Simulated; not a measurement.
## TaN: a changed input and its effect

System: TaN (P-6m2, 6 atoms in the cell).
Method of run 1: DFT, PBEsol, dispersion d3bjatm, plane waves, PAW, no spin polarisation.

The structure derives from an entry of the Crystallography Open Database. Text and figures count atoms from 1; the logs count them from 0 in places.

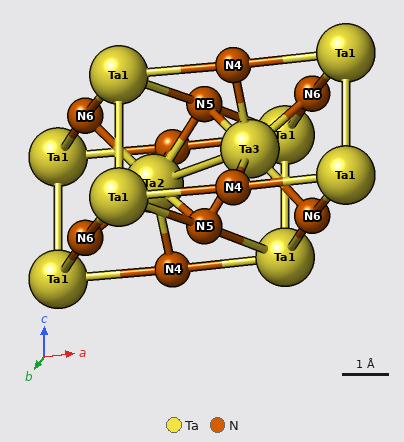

**Figure 1.** The input geometry (ball-and-stick view of the cell of the calculation, seen at an oblique angle; atoms are numbered from 1 in the order of the input).

Input, run 1:
```yaml
crystal:
  lattice:
    - [5.205089413, 0.0, 0.0]
    - [-2.6025447065, 4.5077396606, 0.0]
    - [0.0, 0.0, 2.9035873944]
  atoms:
    - { symbol: Ta, position: [0.0, 0.0, 0.0] }
    - { symbol: Ta, position: [0.3333333333, 0.6666666667, 0.5] }
    - { symbol: Ta, position: [0.6666666667, 0.3333333333, 0.5] }
    - { symbol: "N", position: [0.5083190252, 0.0166380505, 0.0] }
    - { symbol: "N", position: [0.5083190252, 0.4916809748, 0.0] }
    - { symbol: "N", position: [-0.0166380505, 0.4916809748, 0.0] }
basis:
  ecutwfc: 420
  ecutrho_ratio: 12
kpoints:
  mp_grid: { grid: [12, 12, 16] }
hamiltonian:
  xc: pbesol
  dispersion: d3bjatm
scf:
  occupations: { method: gaussian, width: 0.15 }
output:
  forces: true
  eigenvalues: true
  stress: true
```

Launched with:
```bash
dft run input.yaml --threads 2 --pin off --max-ram 5120MiB --backend cpu --events-out ev --progress --plain --runs-dir out
```

Hardware: 2 threads of Intel Xeon @ 2.50GHz (Skylake/Cascade Lake), 189 GiB of memory available, shared host.

Output, shortened to warnings, some set-up lines, iterations and results (run 1):
```
Basis set: ecut = 420 eV, 1287 PW (Γ), exchange–correlation on 128×128×72 points (8 copies of the dense FFT grid, shifted against one another)
Symmetry: 12 space group operations
k-points: 171 of 2304 (time reversal used)
Initial density: superposition of atomic densities (neutral atoms: chi_scale 0, normalization atom), corrected by the library's trained network
[...]
SCF iter   1: F=—  HF=-30562.261722 eV  |F-HF|=—  |Δ(HF+E_count)|=         —  Δρ=1.19e-2  dr2=1.48e-1  ethr=1.77e-3  ⟨swp⟩=4.9  Hψ=22652  notcnv=0
SCF iter   2: F=—  HF=-30562.239164 eV  |F-HF|=—  |Δ(HF+E_count)|=   2.26e-2  Δρ=4.11e-3  dr2=1.43e-2  ethr=2.73e-4  ⟨swp⟩=1.2  Hψ=7059  notcnv=0  defer=2
SCF iter   3: F=—  HF=-30562.236725 eV  |F-HF|=—  |Δ(HF+E_count)|=   2.44e-3  Δρ=1.95e-3  dr2=2.98e-3  ethr=2.65e-5  ⟨swp⟩=2.1  Hψ=6273  notcnv=0  defer=2
SCF iter   4: F=—  HF=-30562.236042 eV  |F-HF|=—  |Δ(HF+E_count)|=   6.83e-4  Δρ=5.30e-4  dr2=1.82e-4  ethr=5.52e-6  ⟨swp⟩=2.0  Hψ=7488  notcnv=0  defer=2
SCF iter   5: F=—  HF=-30562.235995 eV  |F-HF|=—  |Δ(HF+E_count)|=   4.69e-5  Δρ=1.39e-4  dr2=8.70e-6  ethr=3.38e-7  ⟨swp⟩=2.0  Hψ=7980  notcnv=0  defer=2
SCF iter   6: F=—  HF=-30562.235999 eV  |F-HF|=—  |Δ(HF+E_count)|=   3.95e-6  Δρ=2.22e-5  dr2=4.03e-7  ethr=1.61e-8  ⟨swp⟩=2.8  Hψ=9878  notcnv=0  defer=2
SCF iter   7: F=-30562.235999 eV  HF=-30562.235999 eV  |F-HF|=4.09e-9  |Δ(HF+E_count)|=   5.11e-8  Δρ=3.56e-6  dr2=8.78e-9  ethr=1.85e-10  ⟨swp⟩=9.7  Hψ=23057  notcnv=0
SCF 1 converged in 7 iterations: F = -30562.235999 eV  dr2 = 8.78e-9
SCF converged after 7 iterations
Free energy (F): -30562.235999 eV
Harris-Foulkes:  -30562.235999 eV  (|F-HF|=4.09e-9)
Internal energy: -30562.226116 eV  (E = F + TS)
E sigma→0 (E₀):  -30562.231058 eV
Entropy (-TS):   -0.009883 eV (-1.647 meV/atom)
Fermi energy:    19.337858 eV
--- Per-component energies (eV) ---
  E_band       = -226.442956
  E_kinetic    = 1497.769437
  E_local      = -2093.144521  (includes V_loc(G=0)·N_el)
  E_nonlocal   = 189.093728
  E_hartree    = 713.970094
  E_xc         = -832.550055
  E_vxc        = -843.476545  (∫ρ·V_xc dr)
  E_paw        = -25186.105746  (= ΣΔE_a)
  E_vpaw       = -404.625604  (= ΣTr[D̂ρ^β])
  E_aug_tail   = -0.000006  (compensation charges beyond the density's cutoff)
  E_ewald      = -4849.638503
  E_disp       = -2.345781  (pairwise vdW)
  E_core_change = 0.725236  (= ΣΔE_core)
  E_smearing   = -0.009883  (= −TS)
  E_closure    = -0.000000  (closes the sum)
  Σ components = -30562.235999   (vs F -30562.235999, Δ=0.00e0)
--- Forces (eV/Å), atoms counted from 1 ---
  atom   1  Ta     0.00000000     0.00000000     0.00000000
  atom   2  Ta     0.00000000    -0.00000000     0.00000000
  atom   3  Ta     0.00000000     0.00000000     0.00000000
  atom   4  N     -0.00000000    -3.28846126     0.00000000
  atom   5  N     -2.84789099     1.64423063     0.00000000
  atom   6  N      2.84789099     1.64423063     0.00000000
  max |Σ_I F_I| component: 4.44e-16 eV/Å
--- Stress (GPa, compression-positive) ---
       -3.736427       0.000000       0.000000
        0.000000      -3.736427       0.000000
        0.000000       0.000000      -1.857795
  P = ⅓ Tr σ = -3.1102 GPa (-31.102 kbar)
```

The input of run 2 differs as follows (lines with − go, lines with + come):
```diff
-  ecutrho_ratio: 12
-  dispersion: d3bjatm
```

How does run 2 compare with run 1?

The total energies belong to different models, so their difference says nothing on which is more stable or more accurate. The pressure goes from −3.11 to 1.82 GPa. The number of SCF iterations is the same.

Output, shortened to warnings, some set-up lines, iterations and results (run 2):
```
Basis set: ecut = 420 eV, 1287 PW (Γ), exchange–correlation on 72×72×40 points (8 copies of the dense FFT grid, shifted against one another)
Symmetry: 12 space group operations
k-points: 171 of 2304 (time reversal used)
Initial density: superposition of atomic densities (neutral atoms: chi_scale 0, normalization atom), corrected by the library's trained network
[...]
SCF iter   1: F=—  HF=-30559.915866 eV  |F-HF|=—  |Δ(HF+E_count)|=         —  Δρ=1.19e-2  dr2=1.48e-1  ethr=1.77e-3  ⟨swp⟩=4.9  Hψ=22659  notcnv=0
SCF iter   2: F=—  HF=-30559.893328 eV  |F-HF|=—  |Δ(HF+E_count)|=   2.25e-2  Δρ=4.09e-3  dr2=1.43e-2  ethr=2.74e-4  ⟨swp⟩=1.2  Hψ=7061  notcnv=0  defer=2
SCF iter   3: F=—  HF=-30559.890902 eV  |F-HF|=—  |Δ(HF+E_count)|=   2.43e-3  Δρ=1.95e-3  dr2=2.98e-3  ethr=2.65e-5  ⟨swp⟩=2.1  Hψ=6267  notcnv=0  defer=2
SCF iter   4: F=—  HF=-30559.890221 eV  |F-HF|=—  |Δ(HF+E_count)|=   6.81e-4  Δρ=5.32e-4  dr2=1.84e-4  ethr=5.52e-6  ⟨swp⟩=2.0  Hψ=7493  notcnv=0  defer=2
SCF iter   5: F=—  HF=-30559.890173 eV  |F-HF|=—  |Δ(HF+E_count)|=   4.78e-5  Δρ=1.39e-4  dr2=8.73e-6  ethr=3.41e-7  ⟨swp⟩=2.0  Hψ=7976  notcnv=0  defer=2
SCF iter   6: F=—  HF=-30559.890229 eV  |F-HF|=—  |Δ(HF+E_count)|=   5.64e-5  Δρ=2.26e-5  dr2=4.12e-7  ethr=1.62e-8  ⟨swp⟩=2.9  Hψ=9957  notcnv=0  defer=2
SCF iter   7: F=-30559.890229 eV  HF=-30559.890229 eV  |F-HF|=4.08e-9  |Δ(HF+E_count)|=   5.30e-8  Δρ=3.59e-6  dr2=8.80e-9  ethr=1.85e-10  ⟨swp⟩=9.7  Hψ=23126  notcnv=0
SCF 1 converged in 7 iterations: F = -30559.890229 eV  dr2 = 8.80e-9
SCF converged after 7 iterations
Free energy (F): -30559.890229 eV
Harris-Foulkes:  -30559.890229 eV  (|F-HF|=4.08e-9)
Internal energy: -30559.880346 eV  (E = F + TS)
E sigma→0 (E₀):  -30559.885288 eV
Entropy (-TS):   -0.009883 eV (-1.647 meV/atom)
Fermi energy:    19.337858 eV
--- Per-component energies (eV) ---
  E_band       = -226.442971
  E_kinetic    = 1497.769445
  E_local      = -2093.145307  (includes V_loc(G=0)·N_el)
  E_nonlocal   = 189.093703
  E_hartree    = 713.970089
  E_xc         = -832.550053
  E_vxc        = -843.476539  (∫ρ·V_xc dr)
  E_paw        = -25186.105745  (= ΣΔE_a)
  E_vpaw       = -404.625600  (= ΣTr[D̂ρ^β])
  E_aug_tail   = 0.000790  (compensation charges beyond the density's cutoff)
  E_ewald      = -4849.638503
  E_core_change = 0.725236  (= ΣΔE_core)
  E_smearing   = -0.009883  (= −TS)
  E_closure    = -0.000000  (closes the sum)
  Σ components = -30559.890229   (vs F -30559.890229, Δ=0.00e0)
--- Forces (eV/Å), atoms counted from 1 ---
  atom   1  Ta    -0.00000000     0.00000000     0.00000000
  atom   2  Ta     0.00000000     0.00000000     0.00000000
  atom   3  Ta     0.00000000     0.00000000     0.00000000
  atom   4  N     -0.00000000    -3.28766286     0.00000000
  atom   5  N     -2.84719956     1.64383143     0.00000000
  atom   6  N      2.84719956     1.64383143     0.00000000
  max |Σ_I F_I| component: 4.44e-16 eV/Å
--- Stress (GPa, compression-positive) ---
        1.198906      -0.000000       0.000000
       -0.000000       1.198906       0.000000
        0.000000       0.000000       3.059823
  P = ⅓ Tr σ = 1.8192 GPa (18.192 kbar)
```

The two runs side by side:

| quantity | run 1 | run 2 |
| --- | --- | --- |
| outcome | converged | converged |
| free energy per atom (eV) | −5093.7060 | −5093.3150 |
| energy per atom, smearing taken to zero (eV) | −5093.7052 | −5093.3142 |
| gap on the mesh (eV) | 0.00 | 0.00 |
| pressure (GPa) | −3.11 | 1.82 |
| largest force (eV/Å) | 3.288 | 3.288 |
| SCF iterations | 7 | 7 |
| irreducible k-points | 171 | 171 |
| plane waves at Γ | 1287 | 1287 |
| wall time (shared host) | 30 s | 27 s |

For both runs: Spin–orbit coupling is left out, which matters for Ta.
